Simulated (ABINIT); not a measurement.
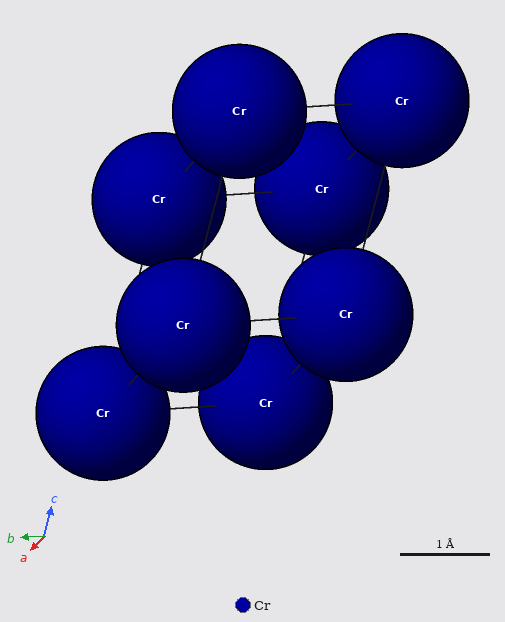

Fig. 1: The input geometry (spheres-only view of the cell of the calculation, set on other vectors, seen at an oblique angle). An atom can appear more than once, as a periodic image.

Hubbard response calculation of Cr (part 1 of 3)

The run: hubbard response calculation of Cr (1 atom in the cell). Method and program: Kohn-Sham DFT of a periodic cell, PBEsol, DFT+U, unnamed-code PAW PBE default generated set, frozen core, spin-polarised (ABINIT 10.8.3).

The structure derives from an entry of the Crystallography Open Database.

Output:
```
.Version 10.8.3 of ABINIT
 DATASET    1 : space group P1 (#  1); Bravais aP (primitive triclinic)
================================================================================
 Values of the parameters that define the memory need for DATASET  1.
     intxc =       0    ionmov =       0      iscf =      17    lmnmax =      31
     lnmax =       9     mgfft =      18  mpssoang =       4    mqgrid =    3001
     natom =       1  nloc_mem =       2    nspden =       2   nspinor =       1
    nsppol =       2      nsym =       1    n1xccc =       1    ntypat =       1
    occopt =       7   xclevel =       2
       mpw =         241          nfft =        5184          nkpt =         112
 PAW method is used; the additional fine FFT grid is defined by:
   mgfftf=        30    nfftf =     24300
================================================================================
================================================================================

 DATASET    2 : space group P1 (#  1); Bravais aP (primitive triclinic)
================================================================================
 Values of the parameters that define the memory need for DATASET  2.
     intxc =       0    ionmov =       0      iscf =      17    lmnmax =      31
     lnmax =       9     mgfft =      18  mpssoang =       4    mqgrid =    3001
     natom =       1  nloc_mem =       2    nspden =       2   nspinor =       1
    nsppol =       2      nsym =       1    n1xccc =       1    ntypat =       1
    occopt =       7   xclevel =       2
       mpw =         241          nfft =        5184          nkpt =         112
 PAW method is used; the additional fine FFT grid is defined by:
   mgfftf=        30    nfftf =     24300
================================================================================
================================================================================

--------------------------------------------------------------------------------
------------- Echo of variables that govern the present computation ------------
--------------------------------------------------------------------------------
 -outvars: echo values of preprocessed input variables --------
            acell      4.8407009634E+00  4.8022331171E+00  4.4409739920E+00 Bohr
              amu      5.19961000E+01
         atvshift1      -0.00367   -0.00367   -0.00367   -0.00367   -0.00367
                        -0.00367   -0.00367   -0.00367   -0.00367   -0.00367
         atvshift2       0.00367    0.00367    0.00367    0.00367    0.00367
                         0.00367    0.00367    0.00367    0.00367    0.00367
          chkprim           0
      chksymtnons           0
           diemix      4.50000000E-01
        diemixmag      2.00000000E-01
        dmatpuopt           1
             ecut      1.54000000E+01 Hartree
           irdwfk           1
                       outvar_i_n : Printing only first  50 k-points.
              ixc     -116133
           jdtset        1    2
                       outvar_i_n : Printing only first  50 k-points.
           kptopt           2
         kptrlatt        6    0    0      0    6    0      0    0    6
          kptrlen      2.66458440E+01
            lpawu           2
         macro_uj        1
            natom           1
            nband          12
        natvshift        5
           ndtset           2
            ngfft          18      18      16
          ngfftdg          30      30      27
             nkpt         112
           nspden           2
           nsppol           2
            nstep         120
             nsym           1
           ntypat           1
                       prtocc : prtvol=0, do not print more k-points.
                       1.000000  1.000000  1.000000  1.000000  1.000000  1.000000
                       1.000000  0.000000  0.000000  0.000000  0.000000  0.000000
                       1.000000  1.000000  1.000000  1.000000  1.000000  1.000000
                       1.000000  0.000000  0.000000  0.000000  0.000000  0.000000
                       1.000000  1.000000  1.000000  1.000000  1.000000  1.000000
                       1.000000  0.000000  0.000000  0.000000  0.000000  0.000000
                       1.000000  1.000000  1.000000  1.000000  1.000000  1.000000
                       1.000000  0.000000  0.000000  0.000000  0.000000  0.000000
                       1.000000  1.000000  1.000000  1.000000  1.000000  1.000000
                       1.000000  0.000000  0.000000  0.000000  0.000000  0.000000
                       1.000000  1.000000  1.000000  1.000000  1.000000  1.000000
                       1.000000  0.000000  0.000000  0.000000  0.000000  0.000000
                       1.000000  1.000000  1.000000  1.000000  1.000000  1.000000
                       1.000000  0.000000  0.000000  0.000000  0.000000  0.000000
                       1.000000  1.000000  1.000000  1.000000  1.000000  1.000000
                       1.000000  0.000000  0.000000  0.000000  0.000000  0.000000
                       1.000000  1.000000  1.000000  1.000000  1.000000  1.000000
                       1.000000  0.000000  0.000000  0.000000  0.000000  0.000000
                       1.000000  1.000000  1.000000  1.000000  1.000000  1.000000
                       1.000000  0.000000  0.000000  0.000000  0.000000  0.000000
                       1.000000  1.000000  1.000000  1.000000  1.000000  1.000000
                       1.000000  0.000000  0.000000  0.000000  0.000000  0.000000
                       1.000000  1.000000  1.000000  1.000000  1.000000  1.000000
                       1.000000  0.000000  0.000000  0.000000  0.000000  0.000000
                       1.000000  1.000000  1.000000  1.000000  1.000000  1.000000
                       1.000000  0.000000  0.000000  0.000000  0.000000  0.000000
                       1.000000  1.000000  1.000000  1.000000  1.000000  1.000000
                       1.000000  0.000000  0.000000  0.000000  0.000000  0.000000
                       1.000000  1.000000  1.000000  1.000000  1.000000  1.000000
                       1.000000  0.000000  0.000000  0.000000  0.000000  0.000000
                       1.000000  1.000000  1.000000  1.000000  1.000000  1.000000
                       1.000000  0.000000  0.000000  0.000000  0.000000  0.000000
                       1.000000  1.000000  1.000000  1.000000  1.000000  1.000000
                       1.000000  0.000000  0.000000  0.000000  0.000000  0.000000
                       1.000000  1.000000  1.000000  1.000000  1.000000  1.000000
                       1.000000  0.000000  0.000000  0.000000  0.000000  0.000000
                       1.000000  1.000000  1.000000  1.000000  1.000000  1.000000
                       1.000000  0.000000  0.000000  0.000000  0.000000  0.000000
                       1.000000  1.000000  1.000000  1.000000  1.000000  1.000000
                       1.000000  0.000000  0.000000  0.000000  0.000000  0.000000
                       1.000000  1.000000  1.000000  1.000000  1.000000  1.000000
                       1.000000  0.000000  0.000000  0.000000  0.000000  0.000000
                       1.000000  1.000000  1.000000  1.000000  1.000000  1.000000
                       1.000000  0.000000  0.000000  0.000000  0.000000  0.000000
                       1.000000  1.000000  1.000000  1.000000  1.000000  1.000000
                       1.000000  0.000000  0.000000  0.000000  0.000000  0.000000
                       1.000000  1.000000  1.000000  1.000000  1.000000  1.000000
                       1.000000  0.000000  0.000000  0.000000  0.000000  0.000000
                       1.000000  1.000000  1.000000  1.000000  1.000000  1.000000
                       1.000000  0.000000  0.000000  0.000000  0.000000  0.000000
                       1.000000  1.000000  1.000000  1.000000  1.000000  1.000000
                       1.000000  0.000000  0.000000  0.000000  0.000000  0.000000
                       1.000000  1.000000  1.000000  1.000000  1.000000  1.000000
                       1.000000  0.000000  0.000000  0.000000  0.000000  0.000000
                       1.000000  1.000000  1.000000  1.000000  1.000000  1.000000
                       1.000000  0.000000  0.000000  0.000000  0.000000  0.000000
                       1.000000  1.000000  1.000000  1.000000  1.000000  1.000000
                       1.000000  0.000000  0.000000  0.000000  0.000000  0.000000
                       1.000000  1.000000  1.000000  1.000000  1.000000  1.000000
                       1.000000  0.000000  0.000000  0.000000  0.000000  0.000000
                       1.000000  1.000000  1.000000  1.000000  1.000000  1.000000
                       1.000000  0.000000  0.000000  0.000000  0.000000  0.000000
                       1.000000  1.000000  1.000000  1.000000  1.000000  1.000000
                       1.000000  0.000000  0.000000  0.000000  0.000000  0.000000
                       1.000000  1.000000  1.000000  1.000000  1.000000  1.000000
                       1.000000  0.000000  0.000000  0.000000  0.000000  0.000000
                       1.000000  1.000000  1.000000  1.000000  1.000000  1.000000
                       1.000000  0.000000  0.000000  0.000000  0.000000  0.000000
                       1.000000  1.000000  1.000000  1.000000  1.000000  1.000000
                       1.000000  0.000000  0.000000  0.000000  0.000000  0.000000
                       1.000000  1.000000  1.000000  1.000000  1.000000  1.000000
                       1.000000  0.000000  0.000000  0.000000  0.000000  0.000000
                       1.000000  1.000000  1.000000  1.000000  1.000000  1.000000
                       1.000000  0.000000  0.000000  0.000000  0.000000  0.000000
                       1.000000  1.000000  1.000000  1.000000  1.000000  1.000000
                       1.000000  0.000000  0.000000  0.000000  0.000000  0.000000
                       1.000000  1.000000  1.000000  1.000000  1.000000  1.000000
                       1.000000  0.000000  0.000000  0.000000  0.000000  0.000000
                       1.000000  1.000000  1.000000  1.000000  1.000000  1.000000
                       1.000000  0.000000  0.000000  0.000000  0.000000  0.000000
                       1.000000  1.000000  1.000000  1.000000  1.000000  1.000000
                       1.000000  0.000000  0.000000  0.000000  0.000000  0.000000
                       1.000000  1.000000  1.000000  1.000000  1.000000  1.000000
                       1.000000  0.000000  0.000000  0.000000  0.000000  0.000000
                       1.000000  1.000000  1.000000  1.000000  1.000000  1.000000
                       1.000000  0.000000  0.000000  0.000000  0.000000  0.000000
                       1.000000  1.000000  1.000000  1.000000  1.000000  1.000000
                       1.000000  0.000000  0.000000  0.000000  0.000000  0.000000
                       1.000000  1.000000  1.000000  1.000000  1.000000  1.000000
                       1.000000  0.000000  0.000000  0.000000  0.000000  0.000000
                       1.000000  1.000000  1.000000  1.000000  1.000000  1.000000
                       1.000000  0.000000  0.000000  0.000000  0.000000  0.000000
                       1.000000  1.000000  1.000000  1.000000  1.000000  1.000000
                       1.000000  0.000000  0.000000  0.000000  0.000000  0.000000
                       1.000000  1.000000  1.000000  1.000000  1.000000  1.000000
                       1.000000  0.000000  0.000000  0.000000  0.000000  0.000000
                       1.000000  1.000000  1.000000  1.000000  1.000000  1.000000
                       1.000000  0.000000  0.000000  0.000000  0.000000  0.000000
                       1.000000  1.000000  1.000000  1.000000  1.000000  1.000000
                       1.000000  0.000000  0.000000  0.000000  0.000000  0.000000
                       prtocc : prtvol=0, do not print more k-points.
           occopt           7
        pawecutdg      3.85000000E+01 Hartree
          pawovlp      3.0000000000E+01
           pawujv1    -3.6749322176E-03 Hartree
           pawujv2     3.6749322176E-03 Hartree
         pawxcdev           0
           prtden           0
        prtebands           0
           prteig           0
            prtwf           0
            rprim     -5.8336324570E-01  6.0321970090E-01  5.4388722730E-01
                       6.1768148600E-01 -5.7096553690E-01  5.4080304870E-01
                       5.9842801670E-01  5.7996868430E-01 -5.5273884790E-01
          spgroup           1
           spinat      0.0000000000E+00  0.0000000000E+00  3.0000000000E+00
           tolsym      1.00000000E-06
           tolvrs      1.00000000E-09
           tsmear      4.99790782E-03 Hartree
            typat      1
            upawu      1.46997289E-01 Hartree
          usepawu           1
           useylm           1
                       outvars : Printing only first  50 k-points.
            znucl       24.00000

================================================================================

 chkinp: Checking input parameters for consistency, jdtset=   1.

 chkinp: Checking input parameters for consistency, jdtset=   2.

================================================================================
== DATASET  1 ==================================================================

--- !DatasetInfo
iteration_state: {dtset: 1, }
dimensions: {natom: 1, nkpt: 112, mband: 12, nsppol: 2, nspinor: 1, nspden: 2, mpw: 241, }
cutoff_energies: {ecut:  15.4, pawecutdg:  38.5, }
electrons: {nelect:   1.40000000E+01, charge:   0.00000000E+00, occopt:   7.00000000E+00, tsmear:   4.99790782E-03, }
meta: {optdriver: 0, ionmov: 0, optcell: 0, iscf: 17, paral_kgb: 0, }
...

 Real(R)+Recip(G) space primitive vectors, cartesian coordinates (Bohr,Bohr^-1):
 R(1)= -2.8238870  2.9200062  2.6327954  G(1)=  0.0005149  0.1759764  0.1852031
 R(2)=  2.9662505 -2.7419096  2.5970623  G(2)=  0.1730684 -0.0008081  0.1865262
 R(3)=  2.6576033  2.5756258 -2.4546988  G(3)=  0.1836580  0.1878891 -0.0113977
 Unit cell volume ucvol=  8.0597241E+01 bohr^3
 Angles (23,13,12)=  1.05095405E+02  1.07450394E+02  1.14243440E+02 degrees

 Coarse grid specifications (used for wave-functions):

 getcut: wavevector=  0.0000  0.0000  0.0000  ngfft=  18  18  16
         ecut(hartree)=     15.400   => boxcut(ratio)=   2.04169

 Fine grid specifications (used for densities):

 getcut: wavevector=  0.0000  0.0000  0.0000  ngfft=  30  30  27
         ecut(hartree)=     38.500   => boxcut(ratio)=   2.09673

--- Pseudopotential description ------------------------------------------------
- pspini: atom type   1  psp file is ./Cr.GGA_PBE-dft.xml
 Pseudopotential format is: paw10
 basis_size (lnmax)=  9 (lmn_size= 31), orbitals=   0   0   0   1   1   2   2   2   3
 Spheres core radius: rc_sph= 2.63805767
 Shapefunction is NUMERIC type: directly read from atomic data file
 Radius for shape functions =  2.63805767
 Compensation charge density is not taken into account in XC energy/potential

   3.66992658E+02                                ecore*ucvol(ha*bohr**3)
--------------------------------------------------------------------------------

-inwffil : will read wavefunctions from disk file runi_DS1_WFK

 ******************************************
 DFT+U Method used: FLL
 ******************************************

================================================================================

--- !BeginCycle
iteration_state: {dtset: 1, }
solver: {iscf: 17, nstep: 120, nline: 4, wfoptalg: 10, }
tolerances: {tolvrs: 1.00E-09, }
...

     iter   Etot(hartree)      deltaE(h)  residm     nres2   difmagsph maxmagsph
 ETOT  1  -87.196068949186    -8.720E+01 1.777E-08 4.727E-03 3.915E-05 3.915E-05
 ETOT  2  -87.196062851959     6.097E-06 1.040E-07 2.505E-04 5.250E-08 3.910E-05
 ETOT  3  -87.196062588906     2.631E-07 6.766E-08 7.746E-05 1.155E-08 3.911E-05
 ETOT  4  -87.196062510775     7.813E-08 1.090E-07 1.448E-06 3.048E-08 3.914E-05
 ETOT  5  -87.196062515476    -4.700E-09 1.012E-08 2.779E-08 1.788E-08 3.916E-05
 ETOT  6  -87.196062515807    -3.312E-10 4.757E-09 3.957E-08 8.929E-09 3.915E-05
 ETOT  7  -87.196062515793     1.361E-11 1.992E-09 9.147E-10 2.035E-09 3.914E-05

 At SCF step    7       nres2   =  9.15E-10 < tolvrs=  1.00E-09 =>converged.

 Cartesian components of stress tensor (hartree/bohr^3)
  sigma(1 1)=  6.11982178E-04  sigma(3 2)=  2.77591717E-04
  sigma(2 2)=  4.10548725E-04  sigma(3 1)=  2.49922804E-04
  sigma(3 3)= -1.52516576E-04  sigma(2 1)= -2.77615602E-04

--- !ResultsGS
iteration_state: {dtset: 1, }
comment   : Summary of ground state results
lattice_vectors:
- [ -2.8238870,   2.9200062,   2.6327954, ]
- [  2.9662505,  -2.7419096,   2.5970623, ]
- [  2.6576033,   2.5756258,  -2.4546988, ]
lattice_lengths: [   4.84070,    4.80223,    4.44097, ]
lattice_angles: [105.095, 107.450, 114.243, ] # degrees, (23, 13, 12)
lattice_volume:   8.0597241E+01
convergence: {deltae:  1.361E-11, res2:  9.147E-10, residm:  1.992E-09, diffor: null, }
etotal    :  -8.71960625E+01
entropy   :   0.00000000E+00
fermie    :   3.64980570E-01
cartesian_stress_tensor: # hartree/bohr^3
- [  6.11982178E-04,  -2.77615602E-04,   2.49922804E-04, ]
- [ -2.77615602E-04,   4.10548725E-04,   2.77591717E-04, ]
- [  2.49922804E-04,   2.77591717E-04,  -1.52516576E-04, ]
pressure_GPa:  -8.5322E+00
xred      :
- [  0.0000E+00,   0.0000E+00,   0.0000E+00, Cr]
cartesian_forces: # hartree/bohr
- [  0.00000000E+00,   0.00000000E+00,   0.00000000E+00, ]
force_length_stats: {min:   0.00000000E+00, max:   0.00000000E+00, mean:   0.00000000E+00, }
...

 Integrated electronic and magnetization densities in atomic spheres:
 ------------------------------------------------------------------------------------------------------------
 Radius=ratsph(iatom), smearing ratsm=  0.0000. Diff(up-dn)=approximate z local magnetic moment.
    Atom    Radius    up_density   dn_density  Total(up+dn)  Diff(up-dn)
    1 Cr   2.63806     6.960407     6.960368     13.920775     0.000039
 ------------------------------------------------------------------------------------------------------------
  Sum:                 6.960407     6.960368     13.920775     0.000039
 Total magnetization (from the atomic spheres):                0.000039
 Total magnetization (exact up - dn):                          0.000038

 ---------- DFT+U DATA ---------------------------------------------------
```

The ABINIT run behind this took 8.5 min on one thread of Arm Neoverse N1. The host was shared with other jobs, which can slow a run.
